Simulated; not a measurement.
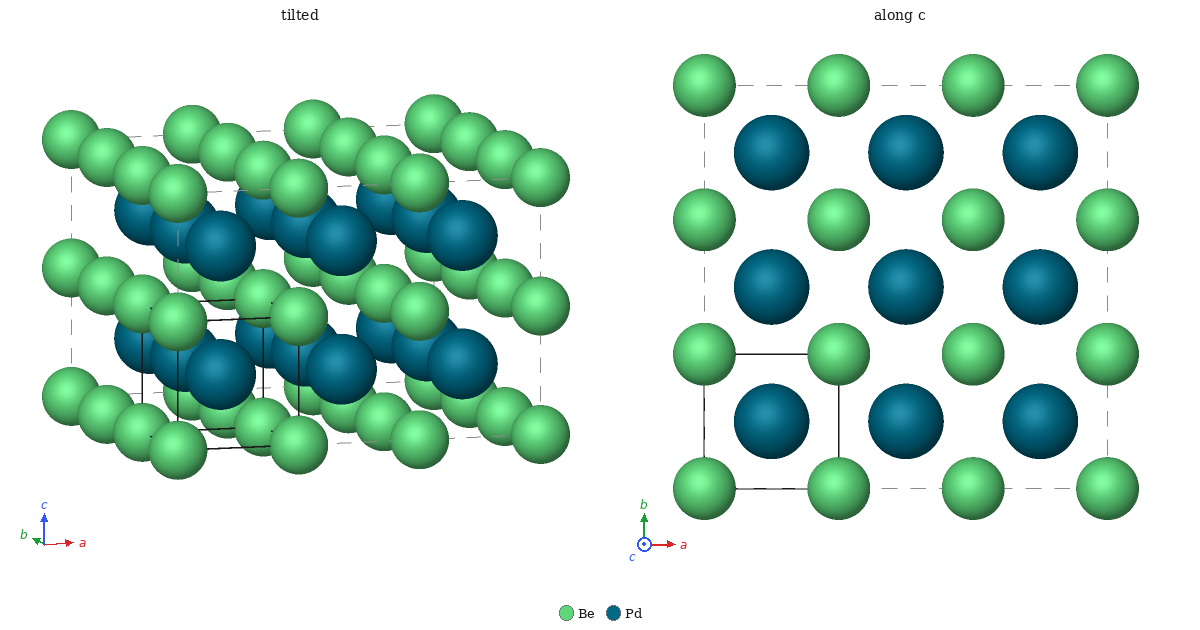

This spheres-only model is shown slightly off an axis and along the c axis. Shown are 3×3×2 repeats of the unit cell, one of them outlined in solid lines.

BePd, a = 2.73 Å, b = 2.73 Å, c = 2.81 Å, α = 90.00°, β = 90.00°, γ = 90.00°.

Theory: DFT r2SCAN, scalar-relativistic, plane waves, PAW. Numerical settings: plane waves to 500 eV, a 16×16×16 k-point mesh, Gaussian smearing of 0.15 eV, no spin polarisation.

> What is the electronic character?

No gap: in this calculation bands cross the Fermi level.

> Which way would the volume go on relaxing?

The computed pressure is 13.0 GPa (compressed: it would expand).

The starting point was a structure as deposited in the Crystallography Open Database. The cell was then strained or its atoms displaced on purpose. The program was used for an electronic-structure calculation on it.

At this level of theory the run's own cell isn't at rest (compressed, at 13 GPa), so its distances can differ from those at equilibrium, the more so the softer the solid.

Time and hardware: the r2SCAN single point behind this (2 atoms in its input) took 18 s of wall time on one thread of Arm Neoverse V1, with a peak memory of 0.42 GiB. The host was shared, so the time is rough. The program was a development build.
